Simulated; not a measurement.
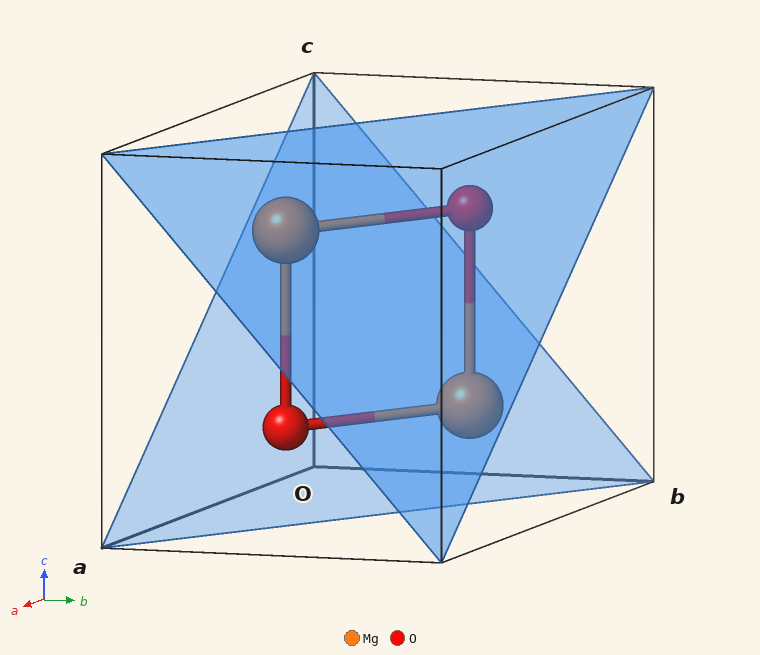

Crystal: MgO, the end point of a relaxation with DFT PBE, scalar-relativistic, plane waves, PAW. Every member of one family of equally spaced planes, hx + ky + lz = a whole number, that cuts the unit cell is shaded (one member passes through the origin O, touching the cell only at an edge or corner). All values are computed from the atomic coordinates in the standard setting (tolerance 0.002 Å).

a = 3.521 Å, b = 3.521 Å, c = 4.238 Å, α = 90.00°, β = 90.00°, γ = 120.00°.

Q: Index the planes.

A: (1 1 1), in four indices (1 1 −2 1); the opposite sign names the same planes. The member next to the origin meets the axes a at 1, b at 1, c at 1.

Q: What is the spacing?

A: d = 1.626 Å.

Q: Which atoms of the cell lie in these planes (within 0.03 Å)?

A: No atom.

Q: The space group is P6_3/mmc, No. 194. How many reflections hkl are equivalent to this one (itself included), and does it occur?

A: 12 reflections are equivalent in the Laue class 6/mmm. The reflection is systematically absent, by a glide plane.

Timing: a run of the PBE cell relaxation behind this (4 atoms in its input) needed 18 s of wall time on one thread of Intel Xeon Platinum 8375C (Ice Lake). The host was shared with other jobs. The program was a development build.
